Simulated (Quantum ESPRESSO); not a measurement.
## Energy of CoO along an even scaling of the cell

System: CoO (R-3m, 2 atoms in the cell).
Method: Kohn-Sham DFT of a periodic cell, PBE, SSSP 1.3 efficiency PBE, spin-polarised (Quantum ESPRESSO 7.5).

The 7 runs differ only in the geometry, by an even scaling of the cell at fixed fractional positions. The structure derives from a Materials Project entry.

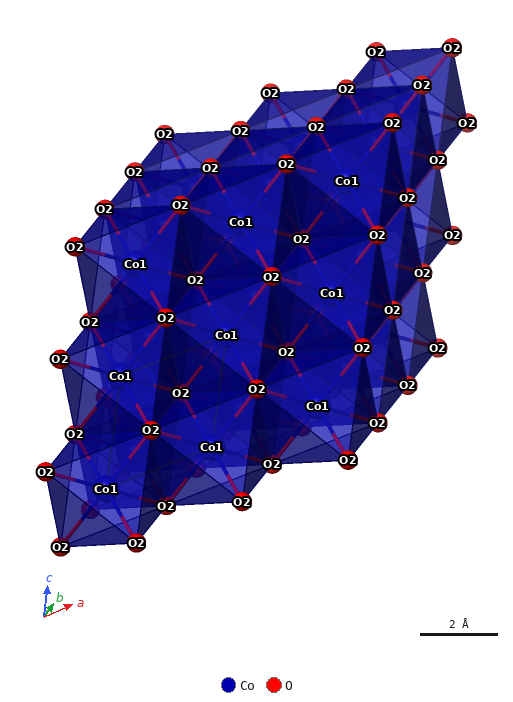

Figure 1. The structure of run 4 (polyhedral view of the cell of the calculation, repeated 2 × 2 × 2, seen slightly off an axis; polyhedra are completed across the faces of the cell; atoms are numbered from 1 in the order of the input). An atom can appear more than once, as a periodic image.

### Input of run 4
```
&CONTROL
  calculation = 'scf'
  prefix = 'pwscf'
  outdir = './tmp'
  pseudo_dir = './pseudo'
  tstress = .true.
  disk_io = 'nowf'
/
&SYSTEM
  ibrav = 0
  nat = 2
  ntyp = 2
  ecutwfc = 55
  ecutrho = 440
  nbnd = 21
  occupations = 'smearing'
  smearing = 'fd'
  degauss = 0.00367493
  nspin = 2
  starting_magnetization(1) = 0.1176
  starting_magnetization(2) = 0
/
&ELECTRONS
  conv_thr = 4d-10
  electron_maxstep = 120
  mixing_beta = 0.3
/
ATOMIC_SPECIES
Co    58.9332 Co_pbe_v1.2.uspp.F.UPF
O     15.9990 O.pbe-n-kjpaw_psl.0.1.UPF
CELL_PARAMETERS angstrom
   1.5054695445    0.8691832468    2.4399269062
  -1.5054695445    0.8691832468    2.4399269062
   0.0000000000   -1.7383664936    2.4399269062
ATOMIC_POSITIONS crystal
Co     0.0000000000    0.0000000000    0.0000000000
O      0.5000000000    0.5000000000    0.5000000000
K_POINTS automatic
11 11 11 0 0 0
```

Command:
```bash
OMP_NUM_THREADS=1 mpirun -n 2 pw.x -nk 2 -in pw.in > pw.out
```

Lattice vectors (Å) and fractional positions of run 4:
```
   1.505470    0.869183    2.439927
  -1.505470    0.869183    2.439927
   0.000000   -1.738366    2.439927
Co  0.000000  0.000000  0.000000
O   0.500000  0.500000  0.500000
```

Run 2 differs from it as follows:
```diff
-   1.5054695445    0.8691832468    2.4399269062
-  -1.5054695445    0.8691832468    2.4399269062
-   0.0000000000   -1.7383664936    2.4399269062
+   1.4851228673    0.8574360872    2.4069508786
+  -1.4851228673    0.8574360872    2.4069508786
+   0.0000000000   -1.7148721745    2.4069508786
```

### Results, with one run withheld

```tsv
run	volume per atom (Å³)	free energy per atom, from the lowest run given (meV)	pressure (GPa)
1	9.003	22.40	12.20
2	9.195	?	?
3	9.387	2.72	3.88
4	9.578	0.00	0.10
5	9.770	1.68	−3.43
6	9.961	7.39	−6.63
7	10.153	16.75	−9.55
```

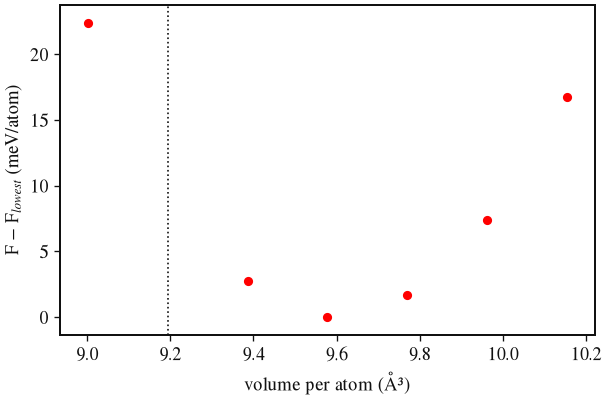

Figure 2. Free energy per atom of the runs given; the dotted line marks run 2.

What should run 2 give?

A cubic polynomial in V^(−2/3) (the Birch–Murnaghan form), fitted to the 6 runs given, misses them by at most 0.04 meV per atom. With x = V^(−2/3) − 0.22093 Å⁻², it reads F = 0.06802 − 239.62 x + 2.4811e+05 x² − 7.1021e+05 x³ (meV per atom). At run 2 it gives 10.03 meV per atom, and the run itself gives 10.09. The slope of the fit gives a pressure −dF/dV of 8.17 GPa there, and the run prints 7.87 GPa. The two needn't agree exactly: the fit is approximate, and the printed stress carries an error of its own. The fit has its minimum at 9.598 Å³ per atom, where V d²F/dV² gives 180 GPa. Cell shape and fractional positions are held, so this is the stiffness under even scaling; the relaxed bulk modulus wasn't computed.

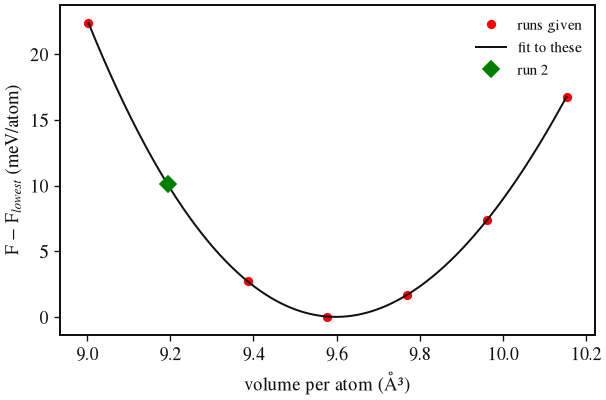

Figure 3. The fit and the withheld run.

### Some lines of the output (run 2)
```
[...]
     total energy              =    -340.08565454 Ry
     total energy              =    -340.08558225 Ry
     total energy              =    -340.08566564 Ry
     total energy              =    -340.08567219 Ry
     total energy              =    -340.08569909 Ry
     total energy              =    -340.08570196 Ry
     total energy              =    -340.08570072 Ry
     total energy              =    -340.08570209 Ry
     total energy              =    -340.08570240 Ry
     the Fermi energy is    14.8966 ev
!    total energy              =    -340.08570240 Ry
     The total energy is F=E-TS. E is the sum of the following terms:
     Computing stress (Cartesian axis) and pressure
          total   stress  (Ry/bohr**3)                   (kbar)     P=       78.74
```

Cost: 7 timed runs behind this (PBE single point; inputs of 2 atoms) took 2.3 to 2.6 min of wall time each (median 2.4 min), on 2 MPI ranks of Arm Neoverse N1. The hosts were shared, so the times are rough.
